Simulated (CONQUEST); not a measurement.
# CsH: 7 runs along one coordinate

System: CsH (Fm-3m, 4 atoms in the cell).
Method: Kohn-Sham DFT of a periodic cell, PBEsol, PseudoDojo NC PBEsol, no spin polarisation (CONQUEST 1.3).

The 7 runs differ only in the geometry, by an even scaling of the cell at fixed fractional positions. The structure derives from an entry of the Crystallography Open Database.

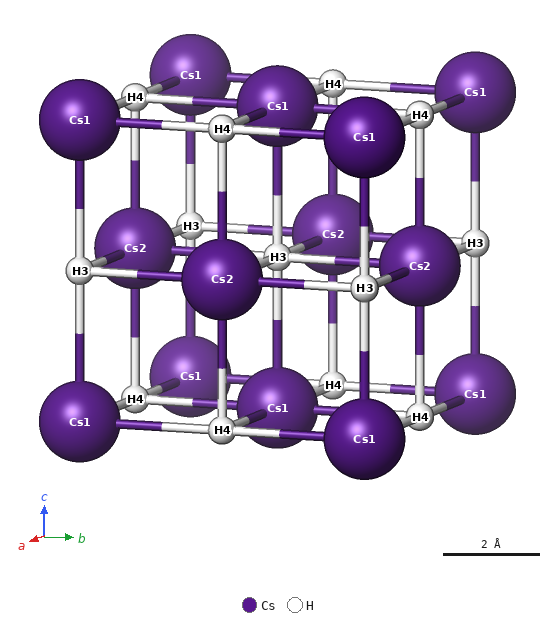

Figure 1. The structure of run 4 (ball-and-stick view of the cell 2 times as large as that of the calculation, set on its symmetry axes, seen slightly off an axis; atoms are numbered from 1 in the order of the input). An atom can appear more than once, as a periodic image.

### Input of run 4
```
IO.Title CsH
IO.Coordinates coords.dat
IO.FractionalAtomicCoords T
IO.Iprint 2
IO.Iprint_init 1
General.NumberOfSpecies 2
General.PseudopotentialType hamann
AtomMove.TypeOfRun static
AtomMove.FullStress T
Grid.PointsAlongX 48
Grid.PointsAlongY 48
Grid.PointsAlongZ 60
DM.SolutionMethod diagon
Diag.MPMesh T
Diag.GammaCentred T
Diag.MPMeshX 6
Diag.MPMeshY 6
Diag.MPMeshZ 4
Diag.kT 0.00183747
minE.SCTolerance 1e-6
SC.MaxIters 100
IO.AtomChargeOutput T
%block ChemicalSpeciesLabel
1 132.910 Cs
2 1.010 H
%endblock
```

Command:
```bash
OMP_NUM_THREADS=1 Conquest
```

Lattice vectors (Å) and fractional positions of run 4:
```
   4.508513    0.000000    0.000000
   0.000000    4.508513    0.000000
   0.000000    0.000000    6.376000
Cs  0.000000  0.000000  0.000000
Cs  0.500000  0.500000  0.500000
H   0.000000  0.000000  0.500000
H   0.500000  0.500000  0.000000
```

Run 5 has the same physical settings and fractional positions; its lattice vectors (Å) are:
```
   4.538371    0.000000    0.000000
   0.000000    4.538371    0.000000
   0.000000    0.000000    6.418226
```

### Results, with one run withheld

| run | volume per atom (Å³) | free energy per atom, from the lowest run given (meV) | pressure (GPa) | gap on the mesh (eV) |
| --- | --- | --- | --- | --- |
| 1 | 30.457 | 1.20 | 0.34 | 1.99 |
| 2 | 31.105 | 0.17 | 0.14 | 2.03 |
| 3 | 31.753 | 0.00 | −0.04 | 2.06 |
| 4 | 32.401 | 0.50 | −0.23 | 2.08 |
| 5 | 33.049 | ? | ? | ? |
| 6 | 33.697 | 3.73 | −0.56 | 2.13 |
| 7 | 34.345 | 6.21 | −0.67 | 2.15 |

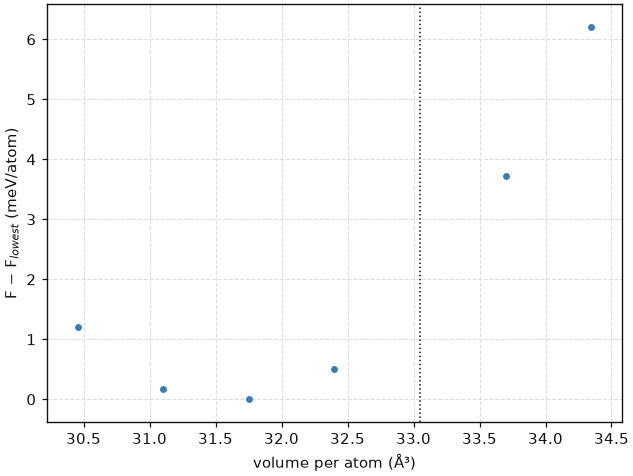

Figure 2. Free energy per atom of the runs given; the dotted line marks run 5.

Estimate the energy of run 5 from the others.

A cubic polynomial in V^(−2/3) (the Birch–Murnaghan form), fitted to the 6 runs given, misses them by at most 0.03 meV per atom. With x = V^(−2/3) − 0.09871 Å⁻², it reads F = 0.3318 − 567.7 x + 2.1198e+05 x² − 1.0884e+06 x³ (meV per atom). At run 5 it gives 1.80 meV per atom, and the run itself gives 1.78. The slope of the fit gives a pressure −dF/dV of −0.39 GPa there, and the run prints −0.40 GPa. The fit has its minimum at 31.593 Å³ per atom, where V d²F/dV² gives 9.37 GPa: the bulk modulus at this level, since symmetry fixes the shape and the positions. The gap on the mesh goes, without turning, from 1.99 eV in run 1 to 2.15 eV in run 7; run 5 has 2.11 eV. These are gaps of this functional on this mesh, which can miss the band edges; they aren't the measured gap.

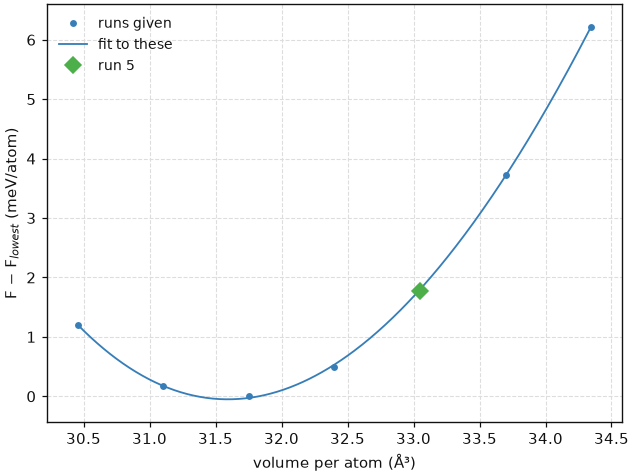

Figure 3. The fit and the withheld run.

### Some lines of the output (run 5)
```
[...]
      Using Fermi-Dirac smearing
          DFT Total Energy                 :       -47.850586593162376 Ha
          DFT Total Energy                 :       -47.901625754947851 Ha
          DFT Total Energy                 :       -47.902333015254868 Ha
          DFT Total Energy                 :       -47.902355524013672 Ha
          DFT Total Energy                 :       -47.902357855929104 Ha
          DFT Total Energy                 :       -47.902358148576887 Ha
          DFT Total Energy                 :       -47.902358162121857 Ha
          DFT Total Energy                 :       -47.902358164036833 Ha
      |* DFT total energy        =       -47.902358164036833 Ha
    force: Average pressure:     -0.39660766 GPa
```

Notes: With a small basis of atomic orbitals these values can differ much from converged plane-wave results.

Timing: 7 timed runs behind this (PBEsol equation of state) needed 2.2 to 3.2 min of wall time each (median 2.4 min), on one thread of Intel Xeon Platinum 8259CL (Skylake/Cascade Lake). The hosts were shared with other jobs.
